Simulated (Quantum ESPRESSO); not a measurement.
# Energy of CaHBr along an even scaling of the cell

System: CaHBr (6 atoms in the cell).
Method: Kohn-Sham DFT of a periodic cell, PBE, SSSP 1.3 efficiency PBE, no spin polarisation (Quantum ESPRESSO 7.5).

The 7 runs differ only in the geometry, by an even scaling of the cell at fixed fractional positions. The structure derives from an entry of the Crystallography Open Database.

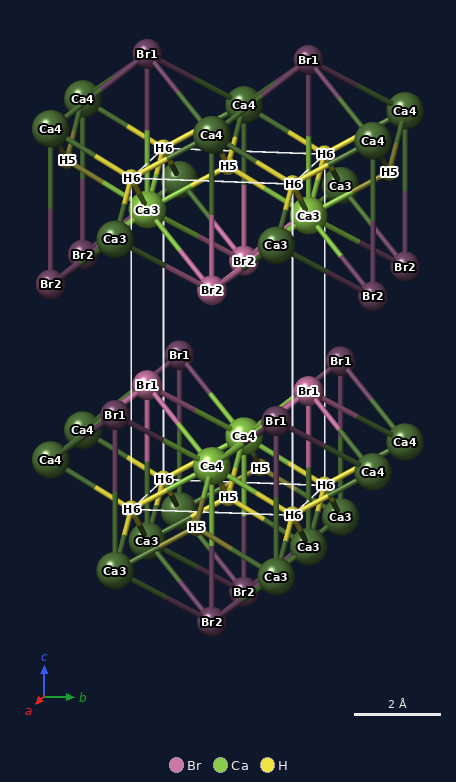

Figure 1. The structure of run 4 (ball-and-stick view of the cell of the calculation, seen slightly off an axis; neighbours outside the cell are drawn fainter; atoms are numbered from 1 in the order of the input). An atom can appear more than once, as a periodic image.

## Input of run 4
```
&CONTROL
  calculation = 'scf'
  prefix = 'pwscf'
  outdir = './tmp'
  pseudo_dir = './pseudo'
  tstress = .true.
  disk_io = 'nowf'
/
&SYSTEM
  ibrav = 0
  nat = 6
  ntyp = 3
  ecutwfc = 60
  ecutrho = 480
  nbnd = 26
  occupations = 'smearing'
  smearing = 'fd'
  degauss = 0.00367493
/
&ELECTRONS
  conv_thr = 1.2d-09
  electron_maxstep = 120
  mixing_beta = 0.5
/
ATOMIC_SPECIES
Br    79.9040 br_pbe_v1.4.uspp.F.UPF
Ca    40.0780 Ca_pbe_v1.uspp.F.UPF
H      1.0080 H.pbe-rrkjus_psl.1.0.0.UPF
CELL_PARAMETERS angstrom
   3.8580000000    0.0000000000    0.0000000000
   0.0000000000    3.8580000000    0.0000000000
   0.0000000000    0.0000000000    7.9110000000
ATOMIC_POSITIONS crystal
Br     0.5000000000    0.0000000000    0.3300000000
Br     0.0000000000    0.5000000000    0.6700000000
Ca     0.5000000000    0.0000000000    0.8600000000
Ca     0.0000000000    0.5000000000    0.1400000000
H      0.5000000000    0.5000000000    0.0000000000
H      0.0000000000    0.0000000000    0.0000000000
K_POINTS automatic
7 7 4 0 0 0
```

Command:
```bash
OMP_NUM_THREADS=1 mpirun -n 2 pw.x -nk 2 -in pw.in > pw.out
```

Run 5 differs from it as follows:
```diff
-   3.8580000000    0.0000000000    0.0000000000
-   0.0000000000    3.8580000000    0.0000000000
-   0.0000000000    0.0000000000    7.9110000000
+   3.8835504135    0.0000000000    0.0000000000
+   0.0000000000    3.8835504135    0.0000000000
+   0.0000000000    0.0000000000    7.9633922553
```

## Results, with one run withheld

```tsv
run	volume per atom (Å³)	free energy per atom, from the lowest run given (meV)	pressure (GPa)	gap on the mesh (eV)
1	18.447	23.14	4.29	3.83
2	18.840	13.95	3.21	3.82
3	19.232	7.27	2.24	3.81
4	19.625	2.86	1.36	3.80
5	20.017	?	?	?
6	20.410	0.00	−0.16	3.78
7	20.802	1.19	−0.82	3.76
```

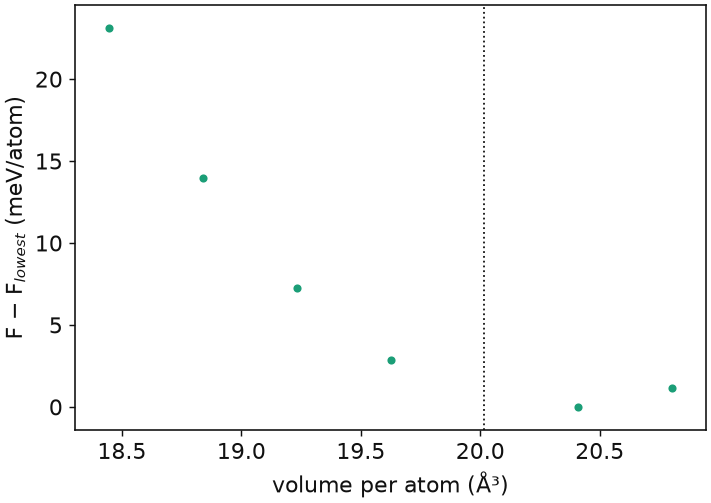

Figure 2. Free energy per atom of the runs given; the dotted line marks run 5.

What should run 5 give?

A cubic polynomial in V^(−2/3) (the Birch–Murnaghan form), fitted to the 6 runs given, misses them by at most 0.01 meV per atom. With x = V^(−2/3) − 0.13789 Å⁻², it reads F = 3.729 + 2086.3 x + 2.8886e+05 x² + 47204 x³ (meV per atom). At run 5 it gives 0.50 meV per atom, and the run itself gives 0.50. The slope of the fit gives a pressure −dF/dV of 0.57 GPa there, and the run prints 0.56 GPa. The fit has its minimum at 20.324 Å³ per atom, where V d²F/dV² gives 36.4 GPa. Cell shape and fractional positions are held, so this is the stiffness under even scaling; the relaxed bulk modulus wasn't computed and can be far lower in a crystal of layers, chains or molecules like this one. The gap on the mesh goes, without turning, from 3.83 eV in run 1 to 3.76 eV in run 7; run 5 has 3.79 eV. These are gaps of this functional on this mesh, which can miss the band edges; they aren't the measured gap.

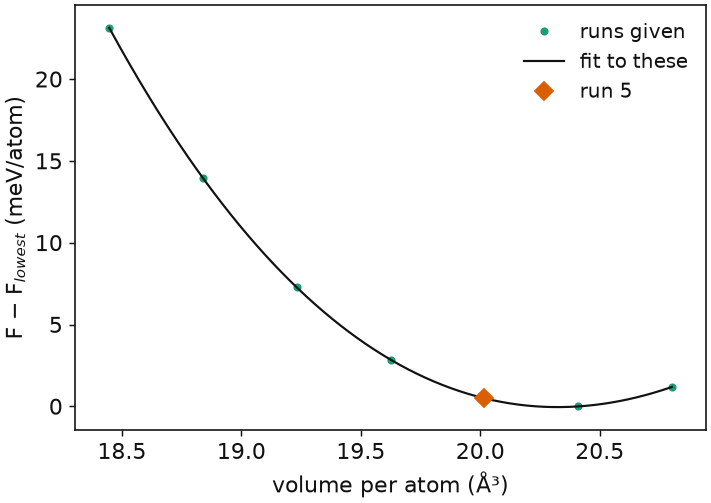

Figure 3. The fit and the withheld run.

## Some lines of the output (run 5)
```
[...]
     number of k points=    30  Fermi-Dirac smearing, width (Ry)=  0.0037
     total energy              =    -246.40204454 Ry
     total energy              =    -246.44006332 Ry
     total energy              =    -246.45202258 Ry
     total energy              =    -246.45349845 Ry
     total energy              =    -246.45357504 Ry
     total energy              =    -246.45358406 Ry
     total energy              =    -246.45358479 Ry
     total energy              =    -246.45358484 Ry
     the Fermi energy is     5.8651 ev
!    total energy              =    -246.45358484 Ry
     The total energy is F=E-TS. E is the sum of the following terms:
     Computing stress (Cartesian axis) and pressure
          total   stress  (Ry/bohr**3)                   (kbar)     P=        5.61
```

Timing: 7 timed runs behind this (PBE single point; inputs of 6 atoms) needed 24 to 26 s of wall time each (median 25 s), on 2 MPI ranks of AMD EPYC 9R45 (Zen 5). The hosts were shared with other jobs.
